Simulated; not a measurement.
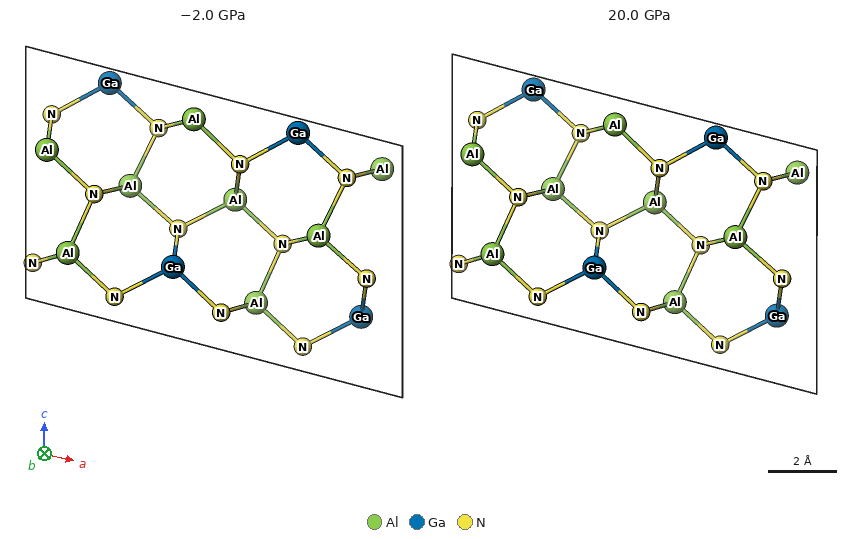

Crystalline Al$_{2}$GaN$_{3}$ (set up in Cm), relaxed (cell and atoms) at several target pressures. The picture shows the first and the last member. Style: ball-and-stick. Shown: the conventional cell (2 times the calculation's cell), along the b axis. Lengths and directions refer to the drawn axes.

Computed with an electronic-structure code: DFT r2SCAN, scalar-relativistic, plane waves, PAW. Set-up: plane-wave cutoff 500 eV; k-point mesh 8 × 8 × 4; occupations gaussian; smearing width 0.02 eV; no spin polarisation; cell and atoms relaxed; force threshold 0.008 eV/Å.

```
pressure (GPa)  volume (Å³/atom)   a (Å)  b (Å)  c (Å)  band gap (eV)
          −2.0            10.836  11.514  3.141  7.438           3.81
           0.0            10.730  11.475  3.131  7.413           3.89
           2.0                 ?       ?      ?      ?              ?
           5.0            10.484  11.383  3.108  7.356           4.07
          10.0            10.264  11.299  3.087  7.303           4.25
          20.0             9.882  11.149  3.050  7.210           4.56
```

Fill in the missing row.

Answer. Murnaghan's form V = V₀(1 + B′P/B₀)^(−1/B′), with V₀ = 10.730 Å³ from the row at zero pressure, fits the other rows with B₀ = 206 GPa and B′ = 3.85 (largest miss 0.002 Å³). At 2.0 GPa it gives 10.730 × (1 + 3.85 × 2.0/206)^(−1/3.85) = 10.628 Å³ per atom. The calculation gives 10.628 Å³/atom (a = 11.437 Å, b = 3.122 Å, c = 7.390 Å). The estimate is right to the digits shown. For the gap a parabola through the rows −2.0, 0.0, 5.0 gives 3.97 eV, and the calculation 3.96 eV (semilocal gaps, lower than measured ones as a rule). From the first member to the last: Ga–N 1.962 → 1.902 Å, Al–N 1.915 → 1.856 Å, Ga–N 1.949 → 1.891 Å.

The whole series:

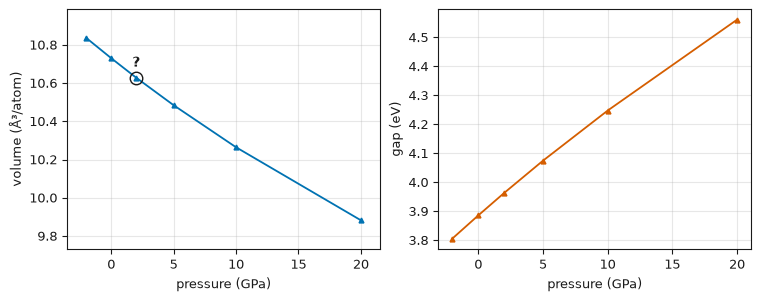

Whether another phase lies lower wasn't checked.

Time and hardware: 6 of the runs behind this (inputs of 12 atoms) took 3.2 to 5.5 min of wall time each (median 4.5 min), on 2 threads of Arm Neoverse V2 or Intel Xeon at 2.5 GHz (Skylake/Cascade Lake). Among them: r2SCAN cell relaxation, 3.2 min. Launch command: `dft run input.yaml --threads 2 --pin off --max-ram 5120MiB --backend cpu --events-out ev --progress --plain --runs-dir out`. The hosts were shared, so the times are rough. The program was a development build.
